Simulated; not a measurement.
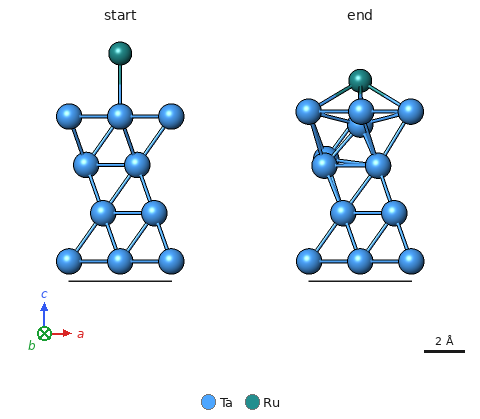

The structure of a slab of composition Ta$_{16}$Ru (cut from the Fm-3m phase) before (left) and after (right) a constrained relaxation, at one scale.

Style: ball-and-stick. Shown: the cell of the calculation, outlined in the plane, without the vacuum (origin shifted), along the b axis.

Case: Ru put at a top Ta site. The slab is the (1 1 1) face of Ta with Ru on it. 8 atoms are held fixed.

All numbers below come from DFT PBE+D3(BJ), scalar-relativistic, plane waves, PAW.

Input
```yaml
crystal:
  lattice:
    - [5.9136804092, 0.0, 0.0]
    - [-2.9568402046, 5.1213974642, 0.0]
    - [0.0, 0.0, 26.2427497522]
  atoms:
    - { symbol: Ta, position: [0.3333333333, 0.1666666667, 0.3238989847] }
    - { symbol: Ta, position: [0.3333333333, 0.6666666667, 0.3238989847] }
    - { symbol: Ta, position: [0.8333333333, 0.1666666667, 0.3238989847] }
    - { symbol: Ta, position: [0.8333333333, 0.6666666667, 0.3238989847] }
    - { symbol: Ta, position: [0.6666666667, 0.3333333333, 0.4158958196] }
    - { symbol: Ta, position: [0.6666666667, 0.8333333333, 0.4158958196] }
    - { symbol: Ta, position: [0.1666666667, 0.3333333333, 0.4158958196] }
    - { symbol: Ta, position: [0.1666666667, 0.8333333333, 0.4158958196] }
    - { symbol: Ta, position: [0.0, 0.5, 0.5081828302] }
    - { symbol: Ta, position: [0.0, 0.0, 0.5081828302] }
    - { symbol: Ta, position: [0.5, 0.5, 0.5081828302] }
    - { symbol: Ta, position: [0.5, 0.0, 0.5081828302] }
    - { symbol: Ta, position: [0.3333333333, 0.6666666667, 0.600662308] }
    - { symbol: Ta, position: [0.3333333333, 0.1666666667, 0.600662308] }
    - { symbol: Ta, position: [0.8333333333, 0.6666666667, 0.600662308] }
    - { symbol: Ta, position: [0.8333333333, 0.1666666667, 0.600662308] }
    - { symbol: Ru, position: [0.3333333333, 0.6666666667, 0.7210765188], spin: 4.0 }
basis:
  ecutwfc: 420
kpoints:
  mp_grid: { grid: [6, 6, 1] }
hamiltonian:
  xc: pbe
  dispersion: d3bj
scf:
  occupations: { method: gaussian, width: 0.1 }
output:
  forces: true
  eigenvalues: true
  populations: true
  write_density: true
  write_potential: true
  elf: true
  volumetric_format: npy
magnetization:
  spin_polarized: true
relax:
  adjacent_minimum: "off"
  f_tol: 0.03
  max_steps: 70
  constraints: [{ sites: [0, 1, 2, 3, 4, 5, 6, 7] }]
efield:
  axis: 3
  dipole_correction: true
  ramp_width: 0.04
```

Launched with:
```bash
dft run input.yaml --threads 2 --pin off --max-ram 5120MiB --backend cpu --events-out ev --progress --plain --runs-dir out
```

**Summarise the run.**

Ru17 moves most: 1.37 Å along the normal (−c). By element the largest moves are Ru 1.37 Å, Ta 0.41 Å. The cell stays as it was. Near-neighbour distances that change, for instance: Ta14–Ru17 4.328 → 3.337 Å, Ta13–Ru17 3.160 → 2.197 Å, Ta6–Ta10 2.963 → 3.209 Å, Ta11–Ta13 2.967 → 2.731 Å. Over 9 accepted moves (10 points after the start) the energy falls by 3.534 eV per cell of the calculation. Largest force component left free by the constraints: 2.5 eV/Å at the start, 0.012 eV/Å at the end. The line search rejected the trial step at point 9 of the run, counted from 0. The program noted that the starting moments weren't kept.

Limits of the set-up: the periodic images lie only 5.9 Å apart, so the values are limited by the cell's size.

Timing: the PBE+D3(BJ) relaxation behind this (17 atoms in its input) took 34 min (wall time) on 2 threads of Arm Neoverse V2, with a peak memory of 2.2 GiB. The host was shared with other jobs. The program was a development build.
